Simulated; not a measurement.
**Run report: SnAs, single-point calculation**

SnAs (Imm2, 2 atoms in the cell), computed with DFT r2SCAN, scalar-relativistic, plane waves, PAW, no spin polarisation.

The structure derives from an entry of the Crystallography Open Database. It belongs to a series of runs on one base structure; here: atom 1 (Sn) moved by (-0.100, +0.000) A along [1 1 0] and z. Figures and captions count atoms from 1; the log counts them from 0 in places.

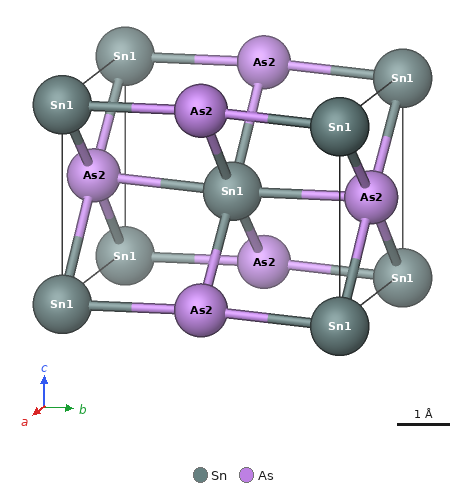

The input geometry (ball-and-stick view of the cell 2 times as large as that of the calculation, set on its symmetry axes, seen slightly off an axis; atoms are numbered from 1 in the order of the input). An atom can appear more than once, as a periodic image. Near neighbours in the periodic cell (some may lie outside the picture): Sn has 6 As at 2.77 to 2.91 Å; As has 6 Sn at 2.77 to 2.91 Å.

### Results in brief

| quantity | value |
| --- | --- |
| outcome | converged |
| space group (tolerance 0.01 Å) | Imm2 (44) |
| electrons treated | 29 |
| free energy | −10903.3044 eV |
| Fermi energy | 11.400 eV |
| gap on the k-point mesh | none (metallic) |
| pressure | 3.06 GPa |
| largest force (length of the vector) | 0.187 eV/Å |
| hardware | 1 thread of Arm Neoverse V1, 24 GiB of memory available, shared host |
| wall time | 90 s |
| peak memory | 0.81 GiB |

### Input
```yaml
crystal:
  lattice:
    - [0.0, 2.8405, 2.8405]
    - [2.8405, 0.0, 2.8405]
    - [2.8405, 2.8405, 0.0]
  atoms:
    - { symbol: Sn, position: [0.0, 0.0, -0.0248937434] }
    - { symbol: As, position: [0.5, 0.5, 0.5] }
basis:
  ecutwfc: 500
kpoints:
  mp_grid: { grid: [14, 14, 14] }
hamiltonian:
  xc: r2scan
scf:
  occupations: { method: gaussian, width: 0.15 }
output:
  forces: true
  stress: true
  eigenvalues: true
  write_density: true
  write_potential: true
  elf: true
  volumetric_format: npy
```

Launch command:
```bash
dft run input.yaml --threads 1 --pin off --max-ram 2560MiB --backend cpu --events-out ev --progress --plain --runs-dir out
```

### Output
```
Engine: dft, aarch64-unknown-linux-gnu
Pseudopotentials: kind: paw
Pseudopotential: Sn, paw, valence charge 14, recommended cutoff 500 eV (meta_gga), Sn.paw
Pseudopotential: As, paw, valence charge 15, recommended cutoff 500 eV (meta_gga), As.paw
Functional definition: r2SCAN
  parameter k0 = 0.174
  parameter k1 = 0.065
  parameter a1 = 4.9479
  exchange = r2scan_x(k0 = k0, k1 = k1, a1 = a1)
  correlation = r2scan_c
Crystal: 2 atoms, lattice volume = 45.837 Å³
Basis set: ecut = 500 eV, 1211 PW (Γ), exchange–correlation on 120×120×120 points (64 copies of the dense FFT grid, shifted against one another)
Bands: 19, of which v1, the nominal top of the filled ones, is band 15 counted from 1 (14 counted from 0)
Symmetry: 4 space group operations
Space group: Imm2 (ITA 44), of the structure as read, at distance tolerance 3.6e-5 Å
k-points: 428 of 2744 (time reversal used)
Non-local potential: Sn, projectors of the file, l = 0: 2, l = 1: 2, l = 2: 2, l = 3: 2
Non-local potential: As, projectors of the file, l = 0: 2, l = 1: 2, l = 2: 3, l = 3: 1
PAW form: soft (Blöchl's): semilocal exchange-correlation on the pseudo side does not see the compensation charge
PAW frozen core: Sn, regenerated for the run's functional (the file was generated under x = pbe(κ = 0.804, μ = 0.2195149727645171), c = pbe(β = 0.06672455060314922))
PAW frozen core: As, regenerated for the run's functional (the file was generated under x = pbe(κ = 0.804, μ = 0.2195149727645171), c = pbe(β = 0.06672455060314922))
PAW one-centre angular grid: Sn, 590 points (default); XC on 249 of its mesh's 2787 points in the sphere
PAW one-centre angular grid: As, 590 points (default); XC on 160 Gauss nodes
Initial density: superposition of atomic densities (neutral atoms: chi_scale 0, normalization atom), corrected by the library's trained network
Initial wavefunctions: pseudopotential atomic-orbital guess
Functional: x = r2scan, c = r2scan; τ floored in thin density (d = 2e-4 eV/Å³)
SCF iter   1: F=—  HF=-10903.283149 eV  |F-HF|=—  |Δ(HF+E_count)|=         —  Δρ=5.02e-3  dr2=7.67e-3  dr2_τ=2.14e-3  ethr=1.77e-3  ⟨swp⟩=5.1  Hψ=38023  notcnv=0
preconditioner: auto → Kerker (q_TF=auto, 2.528 Å⁻¹)  [metal: Δε(μ)=0.022 eV  Ē_g=19.392 eV  σ=0.150 eV  W_gap=0.08  n_scr=14 (ndim 8)  ℏωp=23.9 eV  f_vac=0.000  D(μ)=0.41/eV (n_scr^D=0)]
SCF iter   2: F=—  HF=-10903.304610 eV  |F-HF|=—  |Δ(HF+E_count)|=   2.15e-2  Δρ=2.60e-3  dr2=2.74e-3  dr2_τ=2.80e-5  ethr=2.65e-5  ⟨swp⟩=2.0  Hψ=19196  notcnv=0  defer=52
SCF iter   3: F=—  HF=-10903.304483 eV  |F-HF|=—  |Δ(HF+E_count)|=   1.28e-4  Δρ=1.28e-3  dr2=7.98e-4  dr2_τ=6.14e-6  ethr=9.46e-6  ⟨swp⟩=1.0  Hψ=8048  notcnv=0  defer=52
SCF iter   4: F=—  HF=-10903.304418 eV  |F-HF|=—  |Δ(HF+E_count)|=   6.48e-5  Δρ=2.13e-4  dr2=1.55e-5  dr2_τ=3.73e-7  ethr=2.75e-6  ⟨swp⟩=2.0  Hψ=9811  notcnv=0  defer=52
SCF iter   5: F=—  HF=-10903.304423 eV  |F-HF|=—  |Δ(HF+E_count)|=   5.52e-6  Δρ=6.68e-5  dr2=2.69e-6  dr2_τ=3.23e-8  ethr=5.35e-8  ⟨swp⟩=2.4  Hψ=11274  notcnv=0  defer=52
SCF iter   6: F=—  HF=-10903.304424 eV  |F-HF|=—  |Δ(HF+E_count)|=   3.32e-7  Δρ=1.98e-5  dr2=2.60e-7  dr2_τ=3.99e-9  ethr=9.27e-9  ⟨swp⟩=2.0  Hψ=12122  notcnv=0  defer=52
SCF iter   7: F=-10903.304424 eV  HF=-10903.304424 eV  |F-HF|=8.69e-9  |Δ(HF+E_count)|=   7.96e-9  Δρ=6.84e-6  dr2=3.28e-8  dr2_τ=3.04e-10  ethr=3.45e-10  ⟨swp⟩=9.7  Hψ=54464  notcnv=0
SCF 1 converged in 7 iterations: F = -10903.304424 eV  dr2 = 3.28e-8
  greatest PAW one-centre occupation: 0.999 electrons in one spin orbital (limit 2), on the As atom at site 1 (counted from 0), in its partial waves of l = 2
SCF converged after 7 iterations
Free energy (F): -10903.304424 eV
Harris-Foulkes:  -10903.304424 eV  (|F-HF|=8.69e-9)
Internal energy: -10903.299743 eV  (E = F + TS)
E sigma→0 (E₀):  -10903.302083 eV
Entropy (-TS):   -0.004680 eV (-2.340 meV/atom)
Fermi energy:    11.399769 eV
--- Per-component energies (eV) ---
  E_band       = -308.423218
  E_kinetic    = 290.542364
  E_local      = -2443.855052  (includes V_loc(G=0)·N_el)
  E_nonlocal   = -702.754970
  E_hartree    = 1435.199029
  E_xc         = -449.594263
  E_vxc        = -189.694710  (∫ρ·V_xc dr)
  E_paw        = -6007.168235  (= ΣΔE_a)
  E_vpaw       = -143.991442  (= ΣTr[D̂ρ^β])
  E_aug_tail   = -0.000007  (compensation charges beyond the density's cutoff)
  E_vtau       = 10.934961  (kinetic-family band-sum trace: ∫τ·v_τ [+ j·A + Jᵃ·Aᵃ] dr)
  E_ewald      = -3024.946522
  E_core_change = -0.722088  (= ΣΔE_core)
  E_smearing   = -0.004680  (= −TS)
  E_closure    = 0.000000  (closes the sum)
  Σ components = -10903.304424   (vs F -10903.304424, Δ=0.00e0)
--- Forces (eV/Å), atoms counted from 1 ---
  atom   1  Sn     0.13197987     0.13197987     0.00000000
  atom   2  As    -0.13198998    -0.13198998     0.00000000
  max |Σ_I F_I| component: 1.01e-5 eV/Å
--- Stress (GPa, compression-positive) ---
        3.290312       0.073092       0.000000
        0.073092       3.290312       0.000000
       -0.000000       0.000000       2.591048
  P = ⅓ Tr σ = 3.0572 GPa (30.572 kbar)
--- Band table (eV; the first three rows and the last of 428) ---
  k-point 0: bands = ["-24.9224", "-24.9221", "-24.9122", "-24.9118", "-24.9113", "-11.0067", "-11.0062", "-10.9962", "-10.9946", "-10.9942", "-2.6205", "9.1086", "10.0399", "10.0784", "10.0784", "17.0532", "17.0645", "17.3066", "17.7843"]
  k-point 1: bands = ["-24.9223", "-24.9221", "-24.9121", "-24.9117", "-24.9113", "-11.0074", "-11.0069", "-10.9958", "-10.9939", "-10.9932", "-2.5551", "8.2993", "10.0473", "10.0859", "10.7639", "16.6408", "16.7783", "16.8340", "17.9467"]
  k-point 2: bands = ["-24.9222", "-24.9220", "-24.9120", "-24.9116", "-24.9112", "-11.0098", "-11.0093", "-10.9951", "-10.9911", "-10.9901", "-2.3603", "7.0967", "10.0736", "10.1131", "11.5795", "15.8704", "15.9457", "16.0841", "17.9649"]
  k-point 427: bands = ["-24.9226", "-24.9215", "-24.9124", "-24.9102", "-24.9093", "-11.0705", "-11.0089", "-10.9909", "-10.9595", "-10.9576", "0.2496", "5.1236", "5.7631", "7.7261", "7.7810", "14.3434", "19.5659", "19.6156", "21.2806"]
```

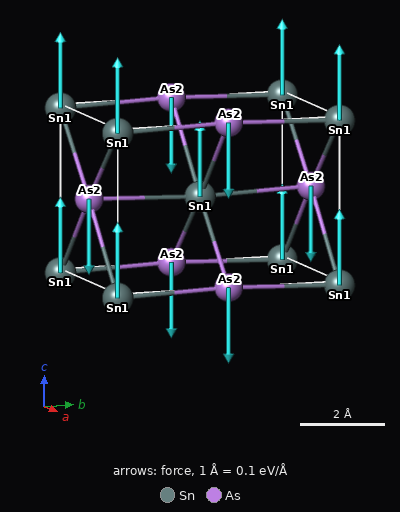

Forces on the atoms as teal arrows (ball-and-stick view of the cell 2 times as large as that of the calculation, set on its symmetry axes, seen slightly off an axis; atoms are numbered from 1 in the order of the input). The largest act on As2 (0.19 eV/Å); Sn1 (0.19 eV/Å). The geometry is not a stationary point of this energy.

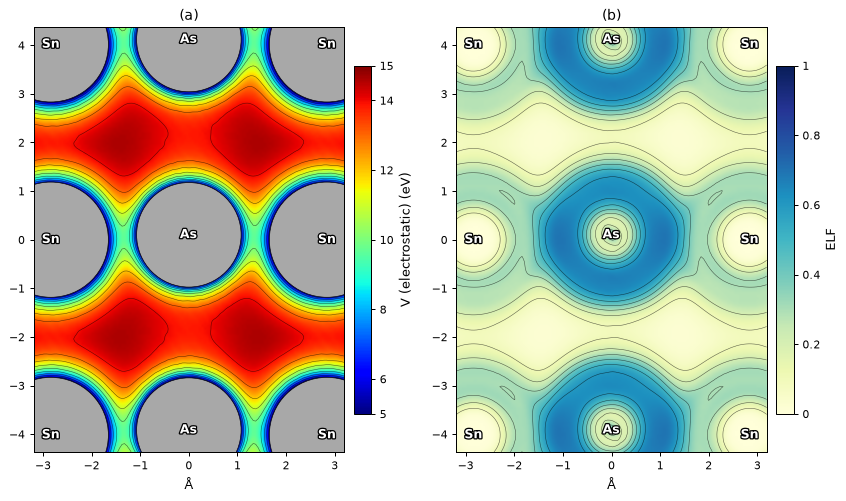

(a) electrostatic potential energy of an electron; (b) electron localisation function on the (100) plane of the conventional cell. Grey discs, where drawn, cover atomic cores. Sn–As (2.84 Å): the ELF is about 0.55 at the midpoint. Outside the cores the potential energy rises away from the atoms and is highest about 2.4 Å from the nearest atoms; outside the discs it spans about 9 eV, and its zero is arbitrary. The fields are those of the smooth PAW valence density.

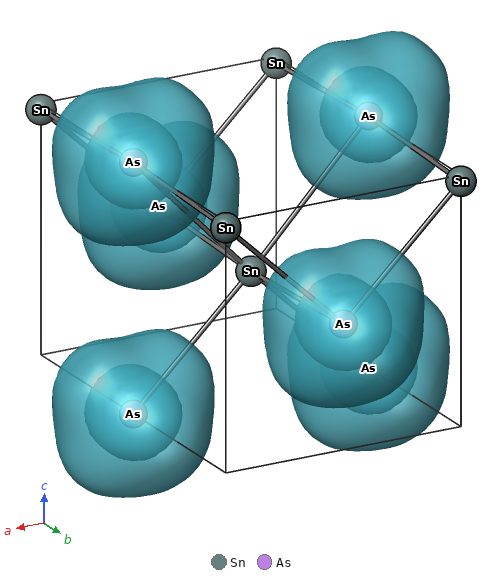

Isosurface of the ELF at 0.6 (cyan), seen at an oblique angle. Only the valence region is drawn (cores and ρ < 0.01 e/Å³ removed). Sticks mark near contacts. The outline is the cell set on symmetry axes. Along the contacts the grid gives the following. Sn–As (2.77 Å): the ELF is about 0.60 at the midpoint. Sn–As (2.84 Å): the ELF is about 0.55 at the midpoint.
